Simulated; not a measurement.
## AlP: an electron-density study

Space group P6_3mc. This isn't the usual form at ambient conditions. The cell comes from a database of computed structures, not from a measurement.

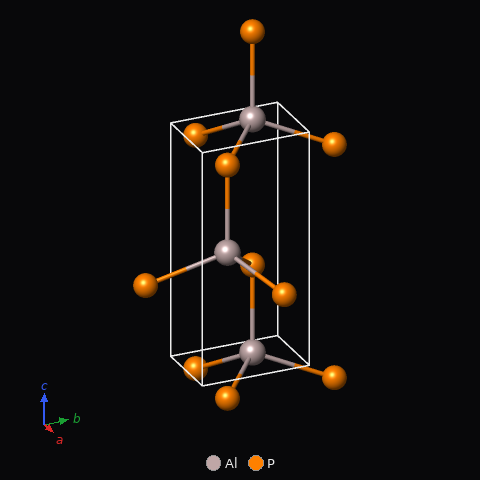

The conventional cell.

Input file:

```
crystal:
  lattice:
    - [3.8634827889, 0.0, 0.0]
    - [-1.9317413945, 3.3458742423, 0.0]
    - [0.0, 0.0, 6.34144315]
  atoms:
    - { symbol: Al, position: [0.33333333, 0.66666667, 6.9e-05] }
    - { symbol: Al, position: [0.66666667, 0.33333333, 0.500069] }
    - { symbol: P, position: [0.33333333, 0.66666667, 0.374931] }
    - { symbol: P, position: [0.66666667, 0.33333333, 0.874931] }
basis:
  ecutwfc: 500
  fft_grid_basis: typed
kpoints:
  mp_grid: { grid: [12, 12, 6] }
hamiltonian:
  xc: pbe
scf:
  occupations: { method: gaussian, width: 0.05 }
output:
  forces: true
  stress: true
  eigenvalues: true
  bader: true
  write_density: true
  volumetric_format: npy
  elf: true
```

Command:

```sh
dft run input.yaml --threads 1 --pin off --max-ram 2560MiB --backend cpu --events-out ev --progress --plain --runs-dir out
```

The picture shows the conventional cell (a = 3.86 Å, b = 3.86 Å, c = 6.34 Å, α = 90.00°, β = 90.00°, γ = 120.00°).

These are results of an electronic-structure code, DFT PBE, scalar-relativistic, plane waves, PAW, not measurements.

Core electrons are frozen (PAW), so the maps are meaningful between the atoms, not at the nuclei.

## 1. Bonding charge

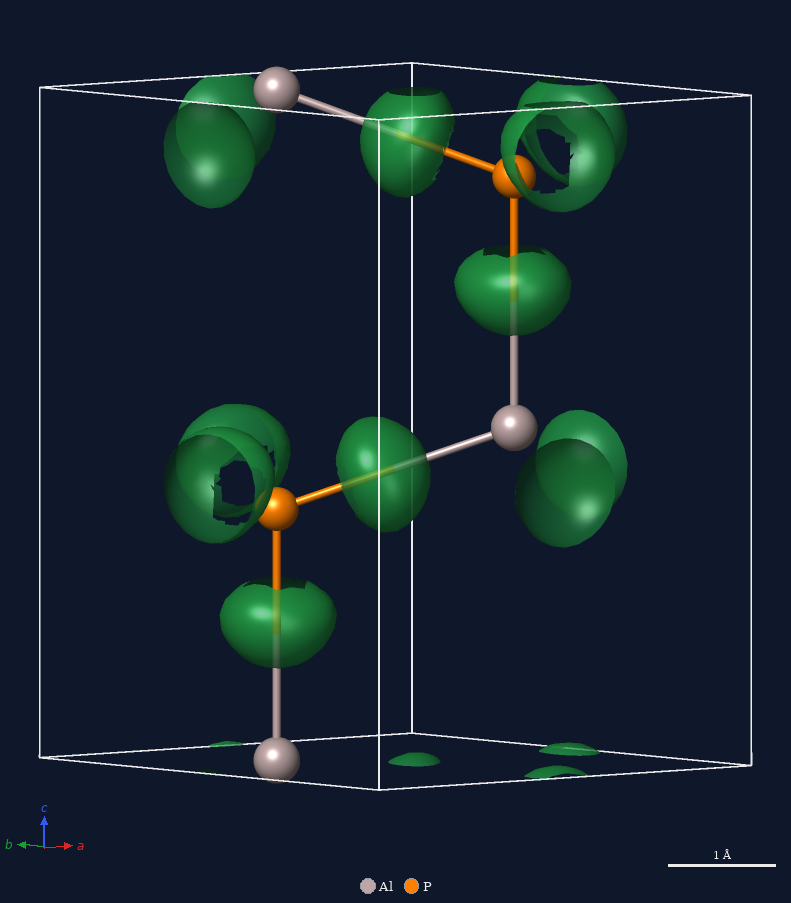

Deformation density (self-consistent density less superposed neutral spherical atoms): green surfaces at +0.08, none at −0.08 e/Å³, in the conventional cell seen at an oblique angle (the regions close to the nuclei are left out). Cores are masked to 0.8 Å (Al) and 0.8 Å (P).

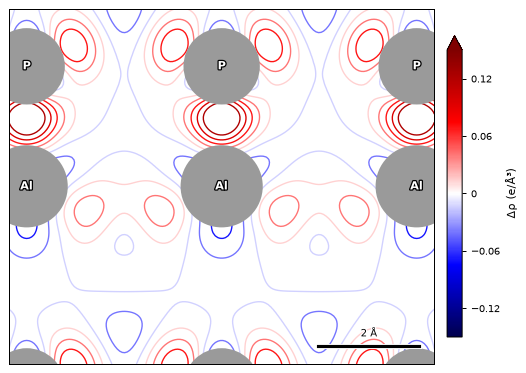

Second picture: a map on the (010) plane of the conventional cell, with grey discs over the atomic cores.

> Read the map: where is density gained and where lost?

Al–P (2.37 Å): Δρ is +0.16 e/Å³ at the midpoint, with a peak of 0.17 e/Å³ 1.0 Å from P: bond charge of a polar bond.
- Over the whole cell, outside the masked cores, the largest gain, 0.17 e/Å³, lies 1.1 Å from a phosphorus nucleus and 1.3 Å from an aluminium one, and the largest loss, 0.07 e/Å³, lies 0.9 Å from an aluminium nucleus.
- The rearranged charge, half the integral of |Δρ|, is about 0.28 e an atom.
- Bader charges: Al +2.10 and P −2.10 e.

## 2. One group of states

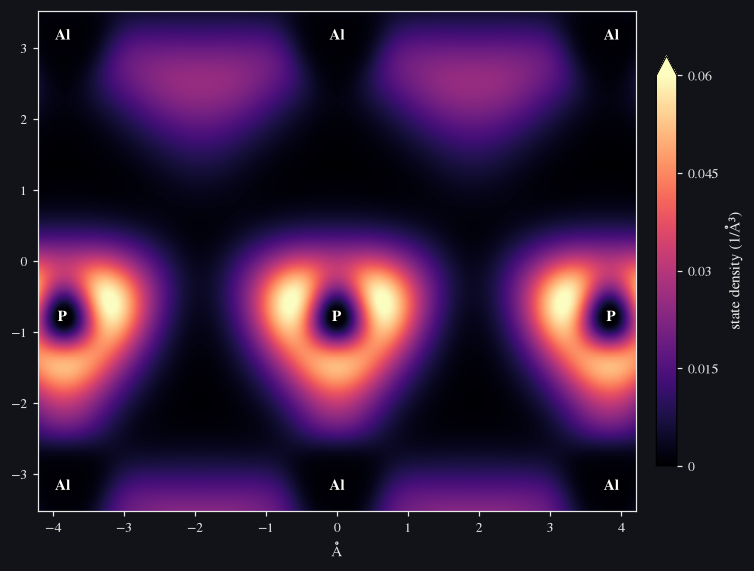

Density of the Kohn–Sham states from −0.6 to 0.0 eV about the valence-band maximum (the top of the valence band), scaled to one electron a cell: a map on the (010) plane of the conventional cell.

> Describe these states.

Projected on a minimal set of atomic orbitals (Löwdin), they are P 3p (85 %) and Al 3p (15 %). In space (atomic cells sized by Bader volumes) the density divides as P about 95 % and Al little.

## 3. Change of volume

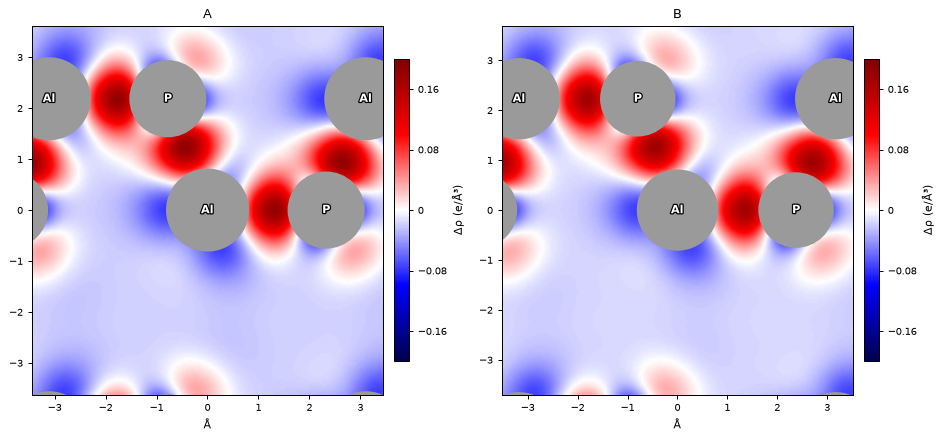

AlP: deformation density on the (110) plane of the conventional cell at two volumes, with the same fractional coordinates and one colour scale. Grey discs cover the cores. Panel A has 94 % of the volume of panel B.

> How do bonds, bonding charge and pressure respond to this change of volume?

From B to A, Al–P goes from 2.37 to 2.32 Å, and Δρ at its midpoint from +0.16 to +0.17 e/Å³.
- The pressure is 1.6 GPa in B and 7.9 GPa in A.
- Bader charges in B: Al +2.10 and P −2.10 e; in A: Al +2.14 and P −2.14 e.
- The rearranged charge is 0.28 e an atom in B and 0.28 e in A.

## 4. Another level of theory

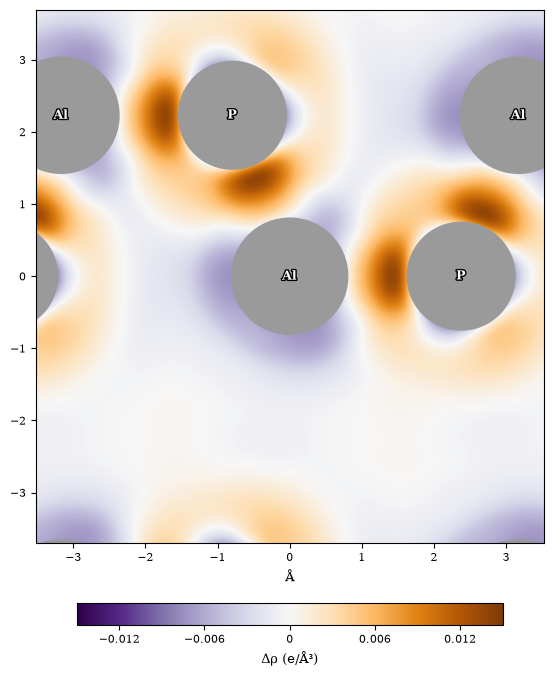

AlP: difference of two self-consistent densities at the same geometry, ρ(r2SCAN) − ρ(PBE), on the (110) plane of the conventional cell. Grey discs cover the cores, where the PAW densities can't be compared. Cores are masked to 0.8 Å (Al) and 0.8 Å (P).

Both runs: unnamed code, scalar-relativistic, plane waves and PAW, same cutoff, k-points and PAW files (made with PBE).

> What differs between the two levels of theory?

Against PBE, and outside the masked cores, the largest gain, 0.013 e/Å³, lies 0.9 Å from a phosphorus nucleus and 1.5 Å from an aluminium one, and the largest loss lies at the edge of the masked core of Al. Bader charges are Al +2.10 and P −2.10 e with PBE and Al +2.19 and P −2.19 e with r2SCAN. At this volume the pressure is 2 GPa with PBE and 0 GPa with r2SCAN. The gap on the mesh is 1.95 eV with PBE and 2.29 eV with r2SCAN.

## 5. Putting it together

Charge passes from Al (Pauling electronegativity 1.61) to P (2.19), the direction that the scale predicts; the Bader charges fall short of whole formal charges, as they usually do. The two pressures give a mean stiffness −ΔP/Δln V of about 101 GPa over this range, with the atoms held at their fractional positions.

Run times: 58 s (base cell), 11 s (state densities), 64 s (scaled cell) and 76 s (r2SCAN), on 1 thread of AMD EPYC 7R43 64-Core Processor (Zen 3), with other jobs on the host.
